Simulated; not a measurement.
Run report: AlP, geometry relaxation (part 3 of 3)

AlP (interface cell, 24 atoms in the cell); DFT PBE, scalar-relativistic, plane waves, PAW, no spin polarisation; cutoff 420 eV, 8×4×2 k-mesh, Gaussian smearing of 0.05 eV. The structure derives from an entry of the Crystallography Open Database. It belongs to a series of runs on one base structure; here: antiphase boundary on (2 1 1), species swapped.

Geometry of the input (Å; fractional positions):
```
3.8939  0.0000  0.0000
0.0000  9.5381  0.0000
0.0000  0.0000  13.4889
Al 0.0000  0.0000  0.0000
Al 0.0000  0.3333  0.3333
P  0.5000  0.7500  0.2500
Al 0.0000  0.6667  0.1667
P  0.5000  0.0833  0.0833
P  0.5000  0.4167  0.4167
Al 0.5000  0.0000  0.2500
P  0.0000  0.7500  0.0000
P  0.0000  0.0833  0.3333
Al 0.5000  0.3333  0.0833
Al 0.5000  0.6667  0.4167
P  0.0000  0.4167  0.1667
P  0.0000  1.0000  0.5000
P  0.0000  0.3333  0.8333
Al 0.5000  0.7500  0.7500
P  0.0000  0.6667  0.6667
Al 0.5000  0.0833  0.5833
Al 0.5000  0.4167  0.9167
P  0.5000  0.0000  0.7500
Al 0.0000  0.7500  0.5000
Al 0.0000  0.0833  0.8333
P  0.5000  0.3333  0.5833
P  0.5000  0.6667  0.9167
Al 0.0000  0.4167  0.6667
```

Output, continued
```
--- Relaxed structure (5 steps of the walk, 5 accepted, 1 SCFs on fresh bases) ---
  F+E_penalty+E_count = -15528.03719976 eV   max|allowed force component| = 1.137e-2 eV/Å   (the final SCF, on the basis selected at the relaxed cell)
  cell:  # Å, volume = 506.9596 Å³
    - [3.8938964419, -7.257401837828314e-127, -7.257401837828314e-127]
    - [-1.777693136102749e-126, 9.5380593939, 1.2950473811936223e-112]
    - [-2.5140377428190104e-126, 1.831473570403381e-112, 13.649883955212081]
  atoms:
    - { symbol: Al, position: [-7.739093368380951e-34, -0.007695669043996105, 0.0036909027066904174] }
    - { symbol: Al, position: [2.391890261981389e-33, 0.3161264659642648, 0.3370599006614104] }
    - { symbol: P, position: [0.49999999999999994, 0.7285343919224313, 0.2406689317368931] }
    - { symbol: Al, position: [-7.750510770463226e-34, 0.6428854728579744, 0.1587978346744628] }
    - { symbol: P, position: [0.49999999999999994, 0.06454372221985223, 0.09412112857918208] }
    - { symbol: P, position: [0.49999999999999994, 0.40427092754014815, 0.41876446733398937] }
    - { symbol: Al, position: [0.49999999999999994, -0.024203210975251552, 0.2539794231917176] }
    - { symbol: P, position: [-1.4155616681124516e-33, 0.7363272342231135, -0.005958190901515103] }
    - { symbol: P, position: [1.4005211895610427e-33, 0.06466125958834969, 0.33845550061412266] }
    - { symbol: Al, position: [0.49999999999999994, 0.31550084388977456, 0.08617238616396025] }
    - { symbol: Al, position: [0.49999999999999994, 0.6553179092517234, 0.4062036928487938] }
    - { symbol: P, position: [-1.9312299474033852e-33, 0.39501827255436034, 0.17414638548916317] }
    - { symbol: P, position: [4.9618879359662276e-33, 1.0123957391265186, 0.4979021993326775] }
    - { symbol: P, position: [-3.3411308135043656e-33, 0.35212294444681447, 0.8225455380874848] }
    - { symbol: Al, position: [0.49999999999999994, 0.7737811938086925, 0.757868831992204] }
    - { symbol: P, position: [-2.5498895014005818e-33, 0.6881322747442356, 0.6759977349297737] }
    - { symbol: Al, position: [0.49999999999999994, 0.10054020070240191, 0.5796067660052564] }
    - { symbol: Al, position: [0.49999999999999994, 0.4243623357106628, 0.9129757639599763] }
    - { symbol: P, position: [0.49999999999999994, 0.02164839411230638, 0.7425202811775038] }
    - { symbol: Al, position: [4.522218118650513e-33, 0.7613487574149433, 0.5104629738178731] }
    - { symbol: Al, position: [-3.341006642917822e-33, 0.10116582277689207, 0.8304942805027065] }
    - { symbol: P, position: [0.49999999999999994, 0.352005407078317, 0.5782111660525441] }
    - { symbol: P, position: [0.49999999999999994, 0.6803394324435532, 0.9226248575681818] }
    - { symbol: Al, position: [-2.5505344781060732e-33, 0.4408698776419182, 0.662687243474949] }
--- Löwdin populations: 24 sites ---
  site symbol       q [e]
     0     Al      2.7995
     1     Al      2.6416
     2      P      5.3108
     3     Al      2.6154
     4      P      5.3006
     5      P      5.1214
     6     Al      2.6320
     7      P      5.0430
     8      P      5.1381
     9     Al      2.7892
    10     Al      2.8833
    11      P      5.3135
    12      P      5.1214
    13      P      5.3006
    14     Al      2.6154
    15      P      5.3108
    16     Al      2.6416
    17     Al      2.7995
    18      P      5.3135
    19     Al      2.8833
    20     Al      2.7892
    21      P      5.1381
    22      P      5.0430
    23     Al      2.6320
  spilling = 0.008571 (of n_electrons = 96.000000)
```

Trajectory as extended XYZ (Å, eV, eV/Å), 4 of the 6 frames kept, from step=1 to step=6
```
24
Lattice="3.8939 0.0000 0.0000 0.0000 9.5381 0.0000 0.0000 0.0000 13.4889" Properties=species:S:1:pos:R:3:forces:R:3 step=1 energy=-15526.73049 pressure_GPa=1.98
Al    0.0000    0.0000    0.0000    0.0000  -0.0070   0.9152
Al    0.0000    3.1794    4.4963    0.0000   0.0768  -0.0256
P     1.9469    7.1535    3.3722    0.0000  -0.0029  -0.2974
Al    0.0000    6.3587    2.2481    0.0000  -0.2680   0.1772
P     1.9469    0.7948    1.1241    0.0000  -0.3508   0.7466
P     1.9469    3.9742    5.6204    0.0000  -0.5959   0.8238
Al    1.9469    0.0000    3.3722    0.0000  -0.2447  -0.2812
P     0.0000    7.1535    0.0000    0.0000  -1.1798  -1.0653
P     0.0000    0.7948    4.4963    0.0000  -0.3607   0.9688
Al    1.9469    3.1794    1.1241    0.0000  -0.3538   0.9919
Al    1.9469    6.3587    5.6204    0.0000  -0.8180  -1.3347
P     0.0000    3.9742    2.2481    0.0000  -0.1089   0.6243
P     0.0000    9.5381    6.7444    0.0000   0.5959  -0.8238
P     0.0000    3.1794   11.2407    0.0000   0.3508  -0.7466
Al    1.9469    7.1535   10.1166    0.0000   0.2680  -0.1772
P     0.0000    6.3587    8.9926    0.0000   0.0029   0.2974
Al    1.9469    0.7948    7.8685    0.0000  -0.0768   0.0256
Al    1.9469    3.9742   12.3648    0.0000   0.0070  -0.9152
P     1.9469    0.0000   10.1166    0.0000   0.1089  -0.6243
Al    0.0000    7.1535    6.7444    0.0000   0.8180   1.3347
Al    0.0000    0.7948   11.2407    0.0000   0.3538  -0.9919
P     1.9469    3.1794    7.8685    0.0000   0.3607  -0.9688
P     1.9469    6.3587   12.3648    0.0000   1.1798   1.0653
Al    0.0000    3.9742    8.9926    0.0000   0.2447   0.2812
24
Lattice="3.8939 0.0000 0.0000 0.0000 9.5381 0.0000 0.0000 0.0000 13.6445" Properties=species:S:1:pos:R:3:forces:R:3 step=3 energy=-15528.02201 pressure_GPa=0.55
Al    0.0000   -0.0807    0.0314    0.0000  -0.0141   0.1033
Al    0.0000    3.0181    4.6188    0.0000  -0.0097  -0.0673
P     1.9469    6.9467    3.2738    0.0000   0.0217   0.0980
Al    0.0000    6.1282    2.1618    0.0000  -0.0225  -0.0351
P     1.9469    0.6097    1.2759    0.0000   0.0356  -0.0694
P     1.9469    3.8546    5.7311    0.0000   0.0797  -0.1262
Al    1.9469   -0.2282    3.4562    0.0000  -0.0166   0.0208
P     0.0000    7.0122   -0.0977    0.0000   0.1816   0.3311
P     0.0000    0.6205    4.6162    0.0000  -0.0003  -0.1490
Al    1.9469    3.0093    1.1850    0.0000  -0.0462   0.0449
Al    1.9469    6.2545    5.5448    0.0000  -0.0506  -0.0985
P     0.0000    3.7610    2.3906    0.0000   0.0428  -0.0158
P     0.0000    9.6576    6.7764    0.0000  -0.0797   0.1262
P     0.0000    3.3644   11.2315    0.0000  -0.0356   0.0694
Al    1.9469    7.3840   10.3457    0.0000   0.0225   0.0351
P     0.0000    6.5655    9.2337    0.0000  -0.0217  -0.0980
Al    1.9469    0.9561    7.8887    0.0000   0.0097   0.0673
Al    1.9469    4.0549   12.4761    0.0000   0.0141  -0.1033
P     1.9469    0.2132   10.1169    0.0000  -0.0428   0.0158
Al    0.0000    7.2577    6.9627    0.0000   0.0506   0.0985
Al    0.0000    0.9649   11.3225    0.0000   0.0462  -0.0449
P     1.9469    3.3537    7.8912    0.0000   0.0003   0.1490
P     1.9469    6.5000   12.6052    0.0000  -0.1816  -0.3311
Al    0.0000    4.2024    9.0513    0.0000   0.0166  -0.0208
24
Lattice="3.8939 0.0000 0.0000 0.0000 9.5381 0.0000 0.0000 0.0000 13.6526" Properties=species:S:1:pos:R:3:forces:R:3 step=4 energy=-15528.03545 pressure_GPa=0.51
Al    0.0000   -0.0732    0.0491    0.0000  -0.0001  -0.0242
Al    0.0000    3.0153    4.6039    0.0000  -0.0069   0.0131
P     1.9469    6.9505    3.2871    0.0000   0.0013  -0.0135
Al    0.0000    6.1326    2.1706    0.0000   0.0060  -0.0098
P     1.9469    0.6175    1.2810    0.0000  -0.0011   0.0236
P     1.9469    3.8562    5.7200    0.0000  -0.0096  -0.0114
Al    1.9469   -0.2276    3.4635    0.0000  -0.0038   0.0025
P     0.0000    7.0234   -0.0802    0.0000  -0.0103  -0.0096
P     0.0000    0.6160    4.6196    0.0000   0.0129  -0.0085
Al    1.9469    3.0115    1.1810    0.0000   0.0086  -0.0188
Al    1.9469    6.2492    5.5443    0.0000   0.0225   0.0317
P     0.0000    3.7690    2.3821    0.0000  -0.0010  -0.0149
P     0.0000    9.6561    6.7949    0.0000   0.0096   0.0114
P     0.0000    3.3567   11.2339    0.0000   0.0011  -0.0236
Al    1.9469    7.3797   10.3443    0.0000  -0.0060   0.0098
P     0.0000    6.5618    9.2278    0.0000  -0.0013   0.0135
Al    1.9469    0.9589    7.9109    0.0000   0.0069  -0.0131
Al    1.9469    4.0474   12.4658    0.0000   0.0001   0.0242
P     1.9469    0.2052   10.1328    0.0000   0.0010   0.0149
Al    0.0000    7.2631    6.9706    0.0000  -0.0225  -0.0317
Al    0.0000    0.9627   11.3339    0.0000  -0.0086   0.0188
P     1.9469    3.3581    7.8952    0.0000  -0.0129   0.0085
P     1.9469    6.4888   12.5950    0.0000   0.0103   0.0096
Al    0.0000    4.2018    9.0513    0.0000   0.0038  -0.0025
24
Lattice="3.8939 0.0000 0.0000 0.0000 9.5381 0.0000 0.0000 0.0000 13.6499" Properties=species:S:1:pos:R:3:forces:R:3 step=6 energy=-15528.03720 pressure_GPa=0.52
Al    0.0000   -0.0734    0.0504    0.0000   0.0010  -0.0011
Al    0.0000    3.0152    4.6008    0.0000   0.0005  -0.0010
P     1.9469    6.9488    3.2851    0.0000  -0.0044   0.0012
Al    0.0000    6.1319    2.1676    0.0000  -0.0011   0.0006
P     1.9469    0.6156    1.2847    0.0000  -0.0021   0.0075
P     1.9469    3.8560    5.7161    0.0000  -0.0024   0.0037
Al    1.9469   -0.2309    3.4668    0.0000   0.0114  -0.0070
P     0.0000    7.0231   -0.0813    0.0000   0.0046  -0.0002
P     0.0000    0.6167    4.6199    0.0000  -0.0028   0.0054
Al    1.9469    3.0093    1.1762    0.0000   0.0021   0.0011
Al    1.9469    6.2505    5.5446    0.0000  -0.0005   0.0010
P     0.0000    3.7677    2.3771    0.0000   0.0019  -0.0040
P     0.0000    9.6563    6.7963    0.0000   0.0024  -0.0037
P     0.0000    3.3586   11.2277    0.0000   0.0021  -0.0075
Al    1.9469    7.3804   10.3448    0.0000   0.0011  -0.0006
P     0.0000    6.5634    9.2273    0.0000   0.0044  -0.0012
Al    1.9469    0.9590    7.9116    0.0000  -0.0005   0.0010
Al    1.9469    4.0476   12.4620    0.0000  -0.0010   0.0011
P     1.9469    0.2065   10.1353    0.0000  -0.0019   0.0040
Al    0.0000    7.2618    6.9678    0.0000   0.0005  -0.0010
Al    0.0000    0.9649   11.3362    0.0000  -0.0021  -0.0011
P     1.9469    3.3574    7.8925    0.0000   0.0028  -0.0054
P     1.9469    6.4891   12.5937    0.0000  -0.0046   0.0002
Al    0.0000    4.2050    9.0456    0.0000  -0.0114   0.0070
```

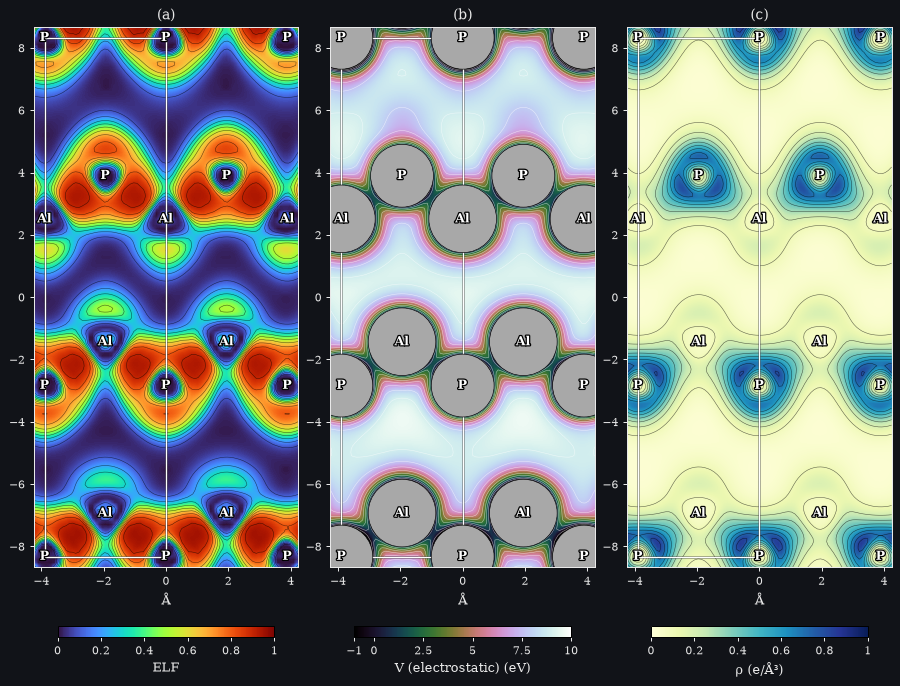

(a) electron localisation function; (b) electrostatic potential energy of an electron; (c) valence electron density on the (011̄) plane of the calculation cell. Grey discs, where drawn, cover atomic cores. The section cuts through P and Al sites. Al–P (2.39 Å): ρ is about 0.5 e/Å³ halfway; the ELF peaks at about 0.95 between the atoms, which marks a covalent bond. Away from the nuclei the density in this plane falls to 0.02 e/Å³ at its lowest. Outside the cores the potential energy rises away from the atoms and is highest about 2.2 Å from the nearest atoms; outside the discs it spans about 11 eV, and its zero is arbitrary. The fields are those of the smooth PAW valence density.

Run time: the PBE cell relaxation behind this (24 atoms in its input) needed 98 s (wall time) on 4 threads of Intel Xeon 6975P-C (Granite Rapids), with a peak memory of 1.8 GiB. Command: `dft run input.yaml --threads 4 --pin off --max-ram 11264MiB --backend cpu --events-out ev --progress --plain --runs-dir out`. The host was shared with other jobs. The program was a development build.
